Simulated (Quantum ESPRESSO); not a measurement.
Band-structure run, with input and output: TiNi (part 2 of 2)

The same run, continued: TiNi (P2₁/m, 4 atoms in the cell); Kohn-Sham DFT of a periodic cell, PBEsol, GBRV 1.5 PBEsol, spin-polarised (Quantum ESPRESSO 7.5); cutoff 612.26 eV, 9×7×6 k-mesh, fermi-dirac of 0.05 eV, collinear spins. The structure derives from an entry of the Crystallography Open Database.

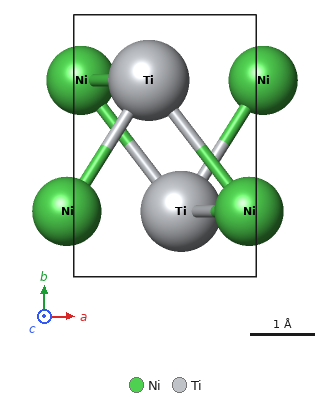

**Figure 1.** The structure as given in the input (ball-and-stick view of the cell of the calculation, along the c axis). An atom can appear more than once, as a periodic image.

### Log, continued
```
     iteration # 18     ecut=    45.00 Ry     beta= 0.30
     Davidson diagonalization with overlap
     ethr =  1.55E-10,  avg # of iterations =  2.1

     negative rho (up, down):  6.473E-04 6.467E-04

     total energy              =    -924.58297960 Ry
     estimated scf accuracy    <       0.00000005 Ry

     total magnetization       =    -0.00 Bohr mag/cell
     absolute magnetization    =     0.00 Bohr mag/cell

     iteration # 19     ecut=    45.00 Ry     beta= 0.30
     Davidson diagonalization with overlap
     ethr =  8.67E-11,  avg # of iterations =  1.5

     negative rho (up, down):  6.472E-04 6.469E-04

     total energy              =    -924.58297961 Ry
     estimated scf accuracy    <       0.00000002 Ry

     total magnetization       =    -0.00 Bohr mag/cell
     absolute magnetization    =     0.00 Bohr mag/cell

     iteration # 20     ecut=    45.00 Ry     beta= 0.30
     Davidson diagonalization with overlap
     ethr =  3.10E-11,  avg # of iterations =  1.4

     negative rho (up, down):  6.471E-04 6.470E-04

     total energy              =    -924.58297962 Ry
     estimated scf accuracy    <          4.2E-09 Ry

     total magnetization       =    -0.00 Bohr mag/cell
     absolute magnetization    =     0.00 Bohr mag/cell

     iteration # 21     ecut=    45.00 Ry     beta= 0.30
     Davidson diagonalization with overlap
     ethr =  6.97E-12,  avg # of iterations =  2.0

     negative rho (up, down):  6.471E-04 6.470E-04

     Magnetic moment per site  (integrated on atomic sphere of radius R)
     atom   1 (R=0.245)  charge= 16.8161  magn=  0.0000
     atom   2 (R=0.245)  charge= 16.8161  magn=  0.0000
     atom   3 (R=0.245)  charge=  9.8363  magn= -0.0000
     atom   4 (R=0.245)  charge=  9.8363  magn= -0.0000

     End of self-consistent calculation

     Number of k-points >= 100: set verbosity='high' to print the bands.

     the Fermi energy is    15.6087 ev

!    total energy              =    -924.58297962 Ry
     estimated scf accuracy    <          6.2E-10 Ry
     smearing contrib. (-TS)   =      -0.00202872 Ry
     internal energy E=F+TS    =    -924.58095090 Ry

     The total energy is F=E-TS. E is the sum of the following terms:
     one-electron contribution =    -537.36994218 Ry
     hartree contribution      =     298.01272681 Ry
     xc contribution           =    -106.06801053 Ry
     ewald contribution        =    -579.15572499 Ry

     total magnetization       =    -0.00 Bohr mag/cell
     absolute magnetization    =     0.00 Bohr mag/cell

     convergence has been achieved in  21 iterations

     negative rho (up, down):  6.471E-04 6.470E-04

     Forces acting on atoms (cartesian axes, Ry/au):

     atom    1 type  1   force =     0.00300383    0.00000000   -0.00442638
     atom    2 type  1   force =    -0.00300383    0.00000000    0.00442638
     atom    3 type  2   force =    -0.00190360    0.00000000   -0.00035836
     atom    4 type  2   force =     0.00190360    0.00000000    0.00035836

     Total force =     0.008046     Total SCF correction =     0.000014

     Computing stress (Cartesian axis) and pressure

     negative rho (up, down):  6.471E-04 6.470E-04
          total   stress  (Ry/bohr**3)                   (kbar)     P=      -59.54
  -0.00030673   0.00000000  -0.00005122          -45.12        0.00       -7.53
   0.00000000  -0.00049591   0.00000000            0.00      -72.95        0.00
  -0.00005122   0.00000000  -0.00041154           -7.53        0.00      -60.54

=------------------------------------------------------------------------------=
   JOB DONE.
=------------------------------------------------------------------------------=
```

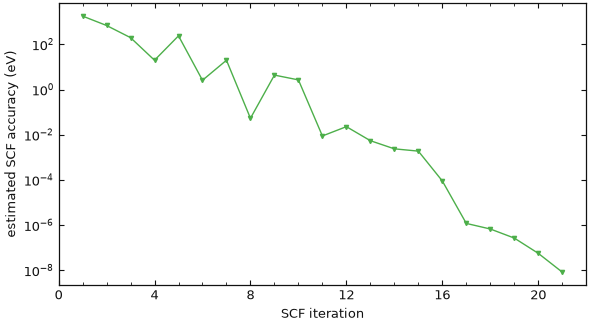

**Figure 2.** Convergence of the self-consistent field: estimated SCF accuracy against the iteration. The field takes 21 iterations in all.

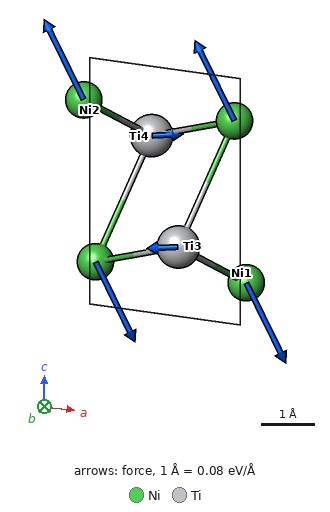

**Figure 3.** Forces on the atoms as blue arrows (ball-and-stick view of the cell of the calculation, along the b axis; atoms are numbered from 1 in the order of the input). The largest act on Ni1, Ni2 (0.14 eV/Å); Ti3, Ti4 (0.05 eV/Å). The geometry is not a stationary point of this energy.

The run was set up as follows.

### Input
```
&CONTROL
  calculation = 'scf'
  prefix = 'pwscf'
  outdir = './tmp'
  pseudo_dir = './pseudo'
  tprnfor = .true.
  tstress = .true.
  disk_io = 'low'
/
&SYSTEM
  ibrav = 0
  celldm(1) = 8
  nat = 4
  ntyp = 2
  ecutwfc = 45
  ecutrho = 360
  nbnd = 43
  occupations = 'smearing'
  smearing = 'fd'
  degauss = 0.00367493
  nspin = 2
  starting_magnetization(1) = 0.0556
  starting_magnetization(2) = 0.0833
/
&ELECTRONS
  conv_thr = 8d-10
  electron_maxstep = 120
  mixing_beta = 0.3
/
ATOMIC_SPECIES
Ni    58.6934 ni_pbesol_v1.4.uspp.F.UPF
Ti    47.8670 ti_pbesol_v1.4.uspp.F.UPF
CELL_PARAMETERS alat
  0.6811754031979   0.0000000000000   0.0000000000000
  0.0000000000000   0.9699491766173   0.0000000000000
 -0.1522587042250   0.0000000000000   1.0919492780622
ATOMIC_POSITIONS crystal
Ni     0.0387000000    0.7500000000    0.1748000000
Ni     0.9613000000    0.2500000000    0.8252000000
Ti     0.5887000000    0.2500000000    0.2816000000
Ti     0.4113000000    0.7500000000    0.7184000000
K_POINTS automatic
9 7 6 0 0 0
```

### File bands.in
```
&CONTROL
  calculation = 'bands'
  prefix = 'pwscf'
  outdir = './tmp'
  pseudo_dir = './pseudo'
  disk_io = 'low'
  verbosity = 'high'
/
&SYSTEM
  ibrav = 0
  celldm(1) = 8
  nat = 4
  ntyp = 2
  ecutwfc = 45
  ecutrho = 360
  nbnd = 43
  occupations = 'smearing'
  smearing = 'fd'
  degauss = 0.00367493
  nspin = 2
  starting_magnetization(1) = 0.0556
  starting_magnetization(2) = 0.0833
/
&ELECTRONS
  conv_thr = 1d-08
  electron_maxstep = 120
  mixing_beta = 0.3
  diago_full_acc = .true.
  startingwfc = 'random'
/
ATOMIC_SPECIES
Ni    58.6934 ni_pbesol_v1.4.uspp.F.UPF
Ti    47.8670 ti_pbesol_v1.4.uspp.F.UPF
CELL_PARAMETERS alat
  0.6811754031979   0.0000000000000   0.0000000000000
  0.0000000000000   0.9699491766173   0.0000000000000
 -0.1522587042250   0.0000000000000   1.0919492780622
ATOMIC_POSITIONS crystal
Ni     0.0387000000    0.7500000000    0.1748000000
Ni     0.9613000000    0.2500000000    0.8252000000
Ti     0.5887000000    0.2500000000    0.2816000000
Ti     0.4113000000    0.7500000000    0.7184000000
K_POINTS crystal
60
 0.0000000000  0.0000000000  0.0000000000 1
 0.0000000000  0.0000000000  0.1000000000 1
 0.0000000000  0.0000000000  0.2000000000 1
 0.0000000000  0.0000000000  0.3000000000 1
 0.0000000000  0.0000000000  0.4000000000 1
 0.0000000000  0.0000000000  0.5000000000 1
-0.0582787167  0.0000000000  0.5130266622 1
-0.1165574335  0.0000000000  0.5260533245 1
-0.1748361502  0.0000000000  0.5390799867 1
-0.2331148670  0.0000000000  0.5521066489 1
-0.2913935837  0.0000000000  0.5651333111 1
-0.3496723005  0.0000000000  0.5781599734 1
-0.4079510172  0.0000000000  0.5911866356 1
-0.4662297340  0.0000000000  0.6042132978 1
-0.5000000000  0.0000000000  0.5000000000 1
-0.5000000000  0.0833333333  0.5000000000 1
-0.5000000000  0.1666666667  0.5000000000 1
-0.5000000000  0.2500000000  0.5000000000 1
-0.5000000000  0.3333333333  0.5000000000 1
-0.5000000000  0.4166666667  0.5000000000 1
-0.5000000000  0.5000000000  0.5000000000 1
-0.5337702660  0.5000000000  0.3957867022 1
-0.5253276995  0.5000000000  0.2968400266 1
-0.5168851330  0.5000000000  0.1978933511 1
-0.5084425665  0.5000000000  0.0989466755 1
-0.5000000000  0.5000000000  0.0000000000 1
-0.5000000000  0.4166666667  0.0000000000 1
-0.5000000000  0.3333333333  0.0000000000 1
-0.5000000000  0.2500000000  0.0000000000 1
-0.5000000000  0.1666666667  0.0000000000 1
-0.5000000000  0.0833333333  0.0000000000 1
-0.5000000000  0.0000000000  0.0000000000 1
-0.5084425665  0.0000000000  0.0989466755 1
-0.5168851330  0.0000000000  0.1978933511 1
-0.5253276995  0.0000000000  0.2968400266 1
-0.5337702660  0.0000000000  0.3957867022 1
-0.4662297340  0.5000000000  0.6042132978 1
-0.4144264302  0.5000000000  0.5926340425 1
-0.3626231264  0.5000000000  0.5810547872 1
-0.3108198227  0.5000000000  0.5694755319 1
-0.2590165189  0.5000000000  0.5578962766 1
-0.2072132151  0.5000000000  0.5463170213 1
-0.1554099113  0.5000000000  0.5347377659 1
-0.1036066076  0.5000000000  0.5231585106 1
-0.0518033038  0.5000000000  0.5115792553 1
 0.0000000000  0.5000000000  0.5000000000 1
 0.0000000000  0.5000000000  0.4166666667 1
 0.0000000000  0.5000000000  0.3333333333 1
 0.0000000000  0.5000000000  0.2500000000 1
 0.0000000000  0.5000000000  0.1666666667 1
 0.0000000000  0.5000000000  0.0833333333 1
 0.0000000000  0.5000000000  0.0000000000 1
 0.0000000000  0.0000000000  0.5000000000 1
 0.0000000000  0.0714285714  0.5000000000 1
 0.0000000000  0.1428571429  0.5000000000 1
 0.0000000000  0.2142857143  0.5000000000 1
 0.0000000000  0.2857142857  0.5000000000 1
 0.0000000000  0.3571428571  0.5000000000 1
 0.0000000000  0.4285714286  0.5000000000 1
 0.0000000000  0.5000000000  0.5000000000 1
```

Launch command:
```bash
OMP_NUM_THREADS=1 mpirun -n 2 pw.x -nk 2 -in pw.in > pw.out
OMP_NUM_THREADS=1 mpirun -n 2 pw.x -nk 2 -in bands.in > bands.out
```

### Summary

| quantity | value |
| --- | --- |
| outcome | converged |
| space group (tolerance 0.01 Å) | P2₁/m (11) |
| electrons treated | 60 |
| free energy | −12579.5923 eV |
| Fermi energy | 15.609 eV |
| gap on the k-point mesh | none (metallic) |
| net moment of the cell | 0.00 μB |
| integrated absolute moment | 0.00 μB |
| pressure | −5.95 GPa |
| largest force (length of the vector) | 0.138 eV/Å |
| hardware | 2 threads of Arm Neoverse V2, 24 GiB of memory available, shared host |
| wall time | 5.6 min (CPU time 11 min) |
| peak memory | 0.54 GiB |

### Remarks

Notes on the run: negative rho. The cell is under a tension of 6.0 GPa at this level, so it is not at its equilibrium volume.
